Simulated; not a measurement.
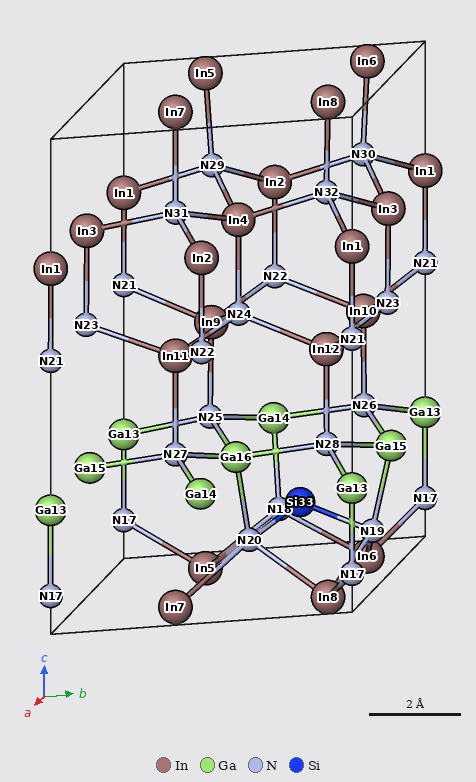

**Figure 1.** The structure as given in the input (ball-and-stick view of the cell of the calculation, seen slightly off an axis; atoms are numbered from 1 in the order of the input). An atom can appear more than once, as a periodic image.

# In12Ga4SiN16: one change and its effect

System: In12Ga4SiN16 (defect cell, 33 atoms in the cell, total charge +1).
Method of the first run: DFT PBE, scalar-relativistic, plane waves, PAW, spin-polarised.

The structure derives from a Materials Project entry. Text and figures count atoms from 1; the logs count them from 0 in places.

### The input, the first run
```yaml
crystal:
  lattice:
    - [6.98576, 0.0, 0.0]
    - [-3.49288, 6.049846, 0.0]
    - [0.0, 0.0, 11.354861]
  atoms:
    - { symbol: In, position: [0.0004903504, -7.05552e-05, 0.7386207682] }
    - { symbol: In, position: [0.0024554842, 0.5009734552, 0.7381451951] }
    - { symbol: In, position: [0.4999659417, -0.0013706372, 0.7384621772] }
    - { symbol: In, position: [0.4997906301, 0.5007029303, 0.7383846678] }
    - { symbol: In, position: [0.1538075538, 0.3076931601, -0.0100370001], spin: 0.2 }
    - { symbol: In, position: [0.1538462292, 0.8451409584, -0.0100281326], spin: 0.2 }
    - { symbol: In, position: [0.6662138199, 0.3326309609, -0.0109634096] }
    - { symbol: In, position: [0.6907820566, 0.8448766816, -0.0098751717], spin: 0.2 }
    - { symbol: In, position: [0.1654227147, 0.3302065497, 0.4878480687] }
    - { symbol: In, position: [0.1654539898, 0.8343348955, 0.4878441301] }
    - { symbol: In, position: [0.6666879112, 0.3329123936, 0.4965516674] }
    - { symbol: In, position: [0.6691686061, 0.8341961252, 0.4878443899] }
    - { symbol: Ga, position: [-0.0004101807, -0.0007063101, 0.2504810546] }
    - { symbol: Ga, position: [-0.0105742986, 0.4942162819, 0.2601092303] }
    - { symbol: Ga, position: [0.5045266686, 0.0091307471, 0.259950649] }
    - { symbol: Ga, position: [0.504550471, 0.4943263341, 0.2600036857] }
    - { symbol: "N", position: [-0.0006176155, -0.0008156408, 0.0772749837] }
    - { symbol: "N", position: [0.0604192332, 0.5296987774, 0.0855988809] }
    - { symbol: "N", position: [0.4685319681, -0.0623687822, 0.085704727] }
    - { symbol: "N", position: [0.4685390815, 0.5298197532, 0.0857292937] }
    - { symbol: "N", position: [-0.0001278035, -0.0005208843, 0.5522872855] }
    - { symbol: "N", position: [0.0042726941, 0.5017003747, 0.5482120624] }
    - { symbol: "N", position: [0.4979680827, -0.0044929216, 0.5484908106] }
    - { symbol: "N", position: [0.4979565121, 0.5016303796, 0.5484182749] }
    - { symbol: "N", position: [0.1625124533, 0.3251683003, 0.2970217338] }
    - { symbol: "N", position: [0.1624981874, 0.8362792168, 0.2970145033] }
    - { symbol: "N", position: [0.6661137656, 0.3325121981, 0.2973080818] }
    - { symbol: "N", position: [0.6736091826, 0.8363118051, 0.2970400694] }
    - { symbol: "N", position: [0.167062361, 0.3330344559, 0.804721121] }
    - { symbol: "N", position: [0.1671888835, 0.8335438095, 0.8047197302] }
    - { symbol: "N", position: [0.6677423287, 0.3336783063, 0.786055232] }
    - { symbol: "N", position: [0.6675151225, 0.8334137224, 0.8048030898] }
    - { symbol: Si, position: [0.3323434336, 0.6656256854, 0.1349639068], spin: 0.2 }
magnetization:
  spin_polarized: true
total_charge: 1
basis:
  ecutwfc: 420
  fft_grid_basis: typed
kpoints:
  mp_grid: { grid: [3, 3, 1] }
hamiltonian:
  xc: pbe
  pseudopotentials: { kind: paw }
scf:
  occupations: { method: gaussian, width: 0.05 }
output:
  forces: true
  stress: false
  eigenvalues: true
  bader: true
  write_density: true
  volumetric_format: npy
  populations: true
```

Command:
```bash
dft run input.yaml --threads 4 --pin off --max-ram 10240MiB --backend cpu --events-out ev --progress --plain --runs-dir out
```

Hardware: 4 threads of Arm Neoverse V2, 24 GiB of memory available, shared host.

### Output, shortened to warnings, some set-up lines, iterations and results (the first run)
```
Basis set: ecut = 420 eV, 9415 PW (Γ), exchange–correlation on 96×96×160 points (8 copies of the dense FFT grid, shifted against one another)
Symmetry: 1 space group operations
k-points: 5 of 9 (time reversal used)
Initial density: superposition of atomic densities (chi_scale 0.1, normalization cell, long waves kept (reshape's long-wave potential 0.51 eV rms))
[...]
SCF iter   1: F=—  HF=-89103.062607 eV  |F-HF|=—  |Δ(HF+E_count)|=         —  Δρ=4.36e-2 (↑4.27e-2 ↓4.36e-2)  dr2=4.59e1  dr2_m=7.44e-2  M=0.123 μB ∫|m|=0.153 μB  β_m=0.30  …
SCF iter   2: F=—  HF=-89095.925557 eV  |F-HF|=—  |Δ(HF+E_count)|=    7.14e0  Δρ=2.66e-2 (↑2.57e-2 ↓2.66e-2)  dr2=1.83e1  dr2_m=3.69e-2  M=0.120 μB ∫|m|=0.141 μB  β_m=0.30  …
SCF iter   3: F=—  HF=-89092.343813 eV  |F-HF|=—  |Δ(HF+E_count)|=    3.58e0  Δρ=1.31e-2 (↑1.25e-2 ↓1.31e-2)  dr2=4.06e0  dr2_m=1.83e-2  M=0.128 μB ∫|m|=0.140 μB  β_m=0.30  …
SCF iter   4: F=—  HF=-89091.717060 eV  |F-HF|=—  |Δ(HF+E_count)|=   6.27e-1  Δρ=4.23e-3 (↑4.23e-3 ↓3.77e-3)  dr2=1.19e0  dr2_m=9.14e-3  M=0.137 μB ∫|m|=0.144 μB  β_m=0.30  …
SCF iter   5: F=—  HF=-89091.693438 eV  |F-HF|=—  |Δ(HF+E_count)|=   2.36e-2  Δρ=4.12e-3 (↑4.12e-3 ↓3.69e-3)  dr2=7.81e-1  dr2_m=4.62e-3  M=0.149 μB ∫|m|=0.155 μB  β_m=0.30  …
[... 12 lines ...]
SCF iter  18: F=—  HF=-89091.611864 eV  |F-HF|=—  |Δ(HF+E_count)|=   1.10e-7  Δρ=2.39e-6 (↑2.38e-6 ↓2.39e-6)  dr2=4.08e-7  dr2_m=8.63e-9  M=0.714 μB ∫|m|=0.740 μB  β_m=0.93  …
SCF iter  19: F=—  HF=-89091.611864 eV  |F-HF|=—  |Δ(HF+E_count)|=   1.23e-8  Δρ=2.01e-6 (↑2.01e-6 ↓1.85e-6)  dr2=1.91e-7  dr2_m=4.23e-10  M=0.714 μB ∫|m|=0.740 μB  β_m=0.83  …
SCF iter  20: F=—  HF=-89091.611864 eV  |F-HF|=—  |Δ(HF+E_count)|=   2.32e-8  Δρ=9.55e-7 (↑8.46e-7 ↓9.55e-7)  dr2=3.84e-8  dr2_m=4.24e-10  M=0.714 μB ∫|m|=0.740 μB  β_m=0.88  …
SCF iter  21: F=-89091.611864 eV  HF=-89091.611864 eV  |F-HF|=1.04e-8  |Δ(HF+E_count)|=   1.86e-9  Δρ=4.90e-7 (↑4.82e-7 ↓4.90e-7)  dr2=1.19e-8  dr2_m=5.05e-11  M=0.714 μB …
SCF 1 converged in 21 iterations: F = -89091.611864 eV  dr2 = 1.19e-8
SCF converged after 21 iterations
Magnetization: 0.7141 μB (145.8571 up, 145.1429 down)
Absolute magnetization: 0.7342 μB (∫|ρ↑−ρ↓|, with the PAW one-centre terms)
Spin contamination: 0.0049 ħ² per cell (⟨S²⟩ above its minimum at these occupations)
Per-site moments (μB) at R_I (Å): [(0.0017190723570737769, 0.8727651614792287), (0.0006770636427326055, 0.8649156136114674), (0.0006656456642745649, 0.8653415853399681), (0.000668629194643227, 0.8652607760697895), (0.0028299107134022792, 0.8699540631791435), (0.0028253058260311642, …
Free energy (F): -89091.611864 eV
Harris-Foulkes:  -89091.611864 eV  (|F-HF|=1.04e-8)
Internal energy: -89091.607068 eV  (E = F + TS)
E sigma→0 (E₀):  -89091.609466 eV
Entropy (-TS):   -0.004796 eV (-0.145 meV/atom)
Fermi energy:    11.108109 eV
--- Per-component energies (eV) ---
  E_band       = -76.263051
  E_kinetic    = 5504.853238
  E_local      = -23675.924563  (includes V_loc(G=0)·N_el)
  E_nonlocal   = 6901.056922
  E_hartree    = 9765.827550
  E_xc         = -3858.743342
  E_vxc        = -2672.359581  (∫ρ·V_xc dr)
  E_paw        = -60408.144893  (= ΣΔE_a)
  E_vpaw       = -5665.547303  (= ΣTr[D̂ρ^β])
  E_aug_tail   = 0.001290  (compensation charges beyond the density's cutoff)
  E_ewald      = -23320.533271
  E_smearing   = -0.004796  (= −TS)
  E_closure    = -0.000000  (closes the sum)
  E_deformation_potential = 17.041163  (in the stress; not in F)
  Σ components = -89091.611864   (vs F -89091.611864, Δ=0.00e0)
--- Forces (eV/Å), atoms counted from 1 ---
[...]
```

The second run used a changed input.

### The two runs side by side

| quantity | the first run | the second run |
| --- | --- | --- |
| outcome | converged | converged |
| free energy per atom (eV) | −2699.7458 | −2699.4057 |
| gap on the mesh (eV) | 0.00 | 0.00 |
| net moment of the cell (μB) | 0.71 | 0.22 |
| absolute moment of the cell (μB) | 0.73 | 0.39 |
| largest force (eV/Å) | 0.427 | 0.030 |
| SCF iterations | 21 | 19 |
| irreducible k-points | 5 | 5 |
| plane waves at Γ | 9415 | 9415 |
| wall time (shared host) | 2.7 min | 2.8 min |

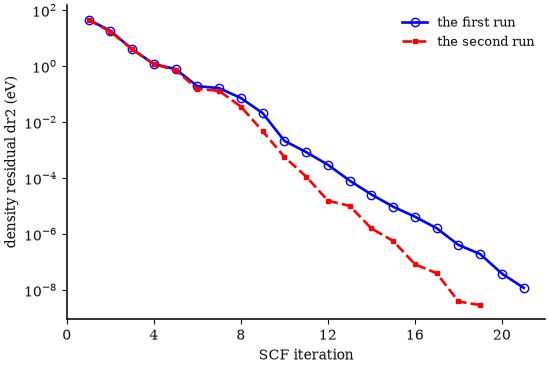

**Figure 2.** Convergence of the two runs: density residual dr2 against the SCF iteration. The first run takes 21 iterations in all, and the second run takes 19.

Which change of the input explains these differences?

The change (lines with − go, lines with + come):
```diff
-total_charge: 1
```

The total energies belong to different systems, so their difference says nothing on which is more stable or more accurate. The net moment of the cell goes from 0.71 to 0.22 μB. The largest force goes from 0.427 to 0.030 eV/Å. A charged cell is computed with a uniform neutralising background, so its energy and pressure depend on the cell and aren't those of a real crystal. The SCF takes 19 iterations against 21.

### Output, shortened to warnings, some set-up lines, iterations and results (the second run)
```
Basis set: ecut = 420 eV, 9415 PW (Γ), exchange–correlation on 96×96×160 points (8 copies of the dense FFT grid, shifted against one another)
Symmetry: 1 space group operations
k-points: 5 of 9 (time reversal used)
Initial density: superposition of atomic densities (chi_scale 0.1, normalization cell, long waves kept (reshape's long-wave potential 0.51 eV rms))
[...]
SCF iter   1: F=—  HF=-89090.763760 eV  |F-HF|=—  |Δ(HF+E_count)|=         —  Δρ=4.11e-2 (↑4.03e-2 ↓4.11e-2)  dr2=4.46e1  dr2_m=7.41e-2  M=0.073 μB ∫|m|=0.114 μB  β_m=0.30  …
SCF iter   2: F=—  HF=-89084.149392 eV  |F-HF|=—  |Δ(HF+E_count)|=    6.61e0  Δρ=2.47e-2 (↑2.40e-2 ↓2.47e-2)  dr2=1.72e1  dr2_m=3.67e-2  M=0.095 μB ∫|m|=0.126 μB  β_m=0.30  …
SCF iter   3: F=—  HF=-89081.087374 eV  |F-HF|=—  |Δ(HF+E_count)|=    3.06e0  Δρ=1.29e-2 (↑1.23e-2 ↓1.29e-2)  dr2=3.97e0  dr2_m=1.84e-2  M=0.105 μB ∫|m|=0.137 μB  β_m=0.30  …
SCF iter   4: F=—  HF=-89080.496924 eV  |F-HF|=—  |Δ(HF+E_count)|=   5.90e-1  Δρ=3.90e-3 (↑3.90e-3 ↓3.57e-3)  dr2=1.18e0  dr2_m=9.26e-3  M=0.117 μB ∫|m|=0.149 μB  β_m=0.30  …
SCF iter   5: F=—  HF=-89080.462778 eV  |F-HF|=—  |Δ(HF+E_count)|=   3.41e-2  Δρ=3.90e-3 (↑3.90e-3 ↓3.52e-3)  dr2=7.18e-1  dr2_m=4.84e-3  M=0.131 μB ∫|m|=0.163 μB  β_m=0.30  …
[... 10 lines ...]
SCF iter  16: F=—  HF=-89080.389277 eV  |F-HF|=—  |Δ(HF+E_count)|=   4.14e-7  Δρ=2.94e-6 (↑2.94e-6 ↓2.41e-6)  dr2=8.27e-8  dr2_m=1.73e-8  M=0.222 μB ∫|m|=0.388 μB  β_m=0.88  …
SCF iter  17: F=—  HF=-89080.389277 eV  |F-HF|=—  |Δ(HF+E_count)|=   1.28e-7  Δρ=1.50e-6 (↑1.45e-6 ↓1.50e-6)  dr2=3.95e-8  dr2_m=1.91e-9  M=0.222 μB ∫|m|=0.389 μB  β_m=0.74  …
SCF iter  18: F=—  HF=-89080.389277 eV  |F-HF|=—  |Δ(HF+E_count)|=   5.79e-9  Δρ=4.98e-7 (↑4.98e-7 ↓3.36e-7)  dr2=3.88e-9  dr2_m=3.07e-10  M=0.222 μB ∫|m|=0.389 μB  β_m=0.80  …
SCF iter  19: F=-89080.389277 eV  HF=-89080.389277 eV  |F-HF|=1.80e-9  |Δ(HF+E_count)|=   3.30e-9  Δρ=2.62e-7 (↑2.50e-7 ↓2.62e-7)  dr2=2.89e-9  dr2_m=2.96e-12  M=0.222 μB …
SCF 1 converged in 19 iterations: F = -89080.389277 eV  dr2 = 2.89e-9
SCF converged after 19 iterations
Magnetization: 0.2221 μB (146.1111 up, 145.8889 down)
Absolute magnetization: 0.3884 μB (∫|ρ↑−ρ↓|, with the PAW one-centre terms)
Spin contamination: 0.0307 ħ² per cell (⟨S²⟩ above its minimum at these occupations)
Per-site moments (μB) at R_I (Å): [(-0.00031263881831065135, 0.8727651614792287), (-0.0003793196461776485, 0.8649156136114674), (-0.00037949452735163824, 0.8653415853399681), (-0.000379409401615768, 0.8652607760697895), (2.283283634590203e-7, 0.8699540631791435), (1.8831645458203078e-6, …
Free energy (F): -89080.389277 eV
Harris-Foulkes:  -89080.389277 eV  (|F-HF|=1.80e-9)
Internal energy: -89080.388730 eV  (E = F + TS)
E sigma→0 (E₀):  -89080.389004 eV
Entropy (-TS):   -0.000547 eV (-0.017 meV/atom)
Fermi energy:    11.438569 eV
--- Per-component energies (eV) ---
  E_band       = -66.498933
  E_kinetic    = 5521.667125
  E_local      = -23674.476733  (includes V_loc(G=0)·N_el)
  E_nonlocal   = 6904.389455
  E_hartree    = 9765.932294
  E_xc         = -3870.726734
  E_vxc        = -2687.796024  (∫ρ·V_xc dr)
  E_paw        = -60406.642157  (= ΣΔE_a)
  E_vpaw       = -5662.149475  (= ΣTr[D̂ρ^β])
  E_aug_tail   = 0.001292  (compensation charges beyond the density's cutoff)
  E_ewald      = -23320.533271
  E_smearing   = -0.000547  (= −TS)
  E_closure    = 0.000000  (closes the sum)
  Σ components = -89080.389277   (vs F -89080.389277, Δ=0.00e0)
--- Forces (eV/Å), atoms counted from 1 ---
[...]
```

For both runs: The k-point mesh may be coarse for a cell of this size, so the results may not be converged. For the first run: The cell is charged and computed with a neutralising background, so its energy and pressure depend on the cell and aren't those of a real crystal.
